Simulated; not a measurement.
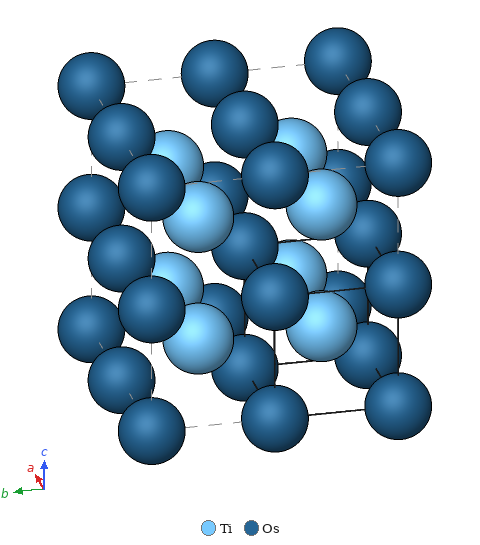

Crystal structure, spheres-only style, seen from a general direction. The picture spans 2×2×2 cells, one conventional unit cell being drawn with solid lines. Cell: a = 2.926 Å, b = 2.926 Å, c = 3.080 Å, α = 90.00°, β = 90.00°, γ = 90.00°.

Chemical formula TiOs. Its lattice is primitive tetragonal, its space group P4/mmm (No. 123). Content of the cell: 1 Ti, 1 Os (Z = 1).

The initial geometry was a structure as deposited in the Crystallography Open Database. The cell was then strained or its atoms displaced on purpose. It went into a calculation with the program.

At this level of theory the cell isn't at rest (compressed, at 34 GPa), so its distances can differ from those at equilibrium, the more so the softer the solid.

Run time: the r2SCAN single point behind this (2 atoms in its input) took 11 s (wall time) on one thread (processor not recorded). The program was a development build.
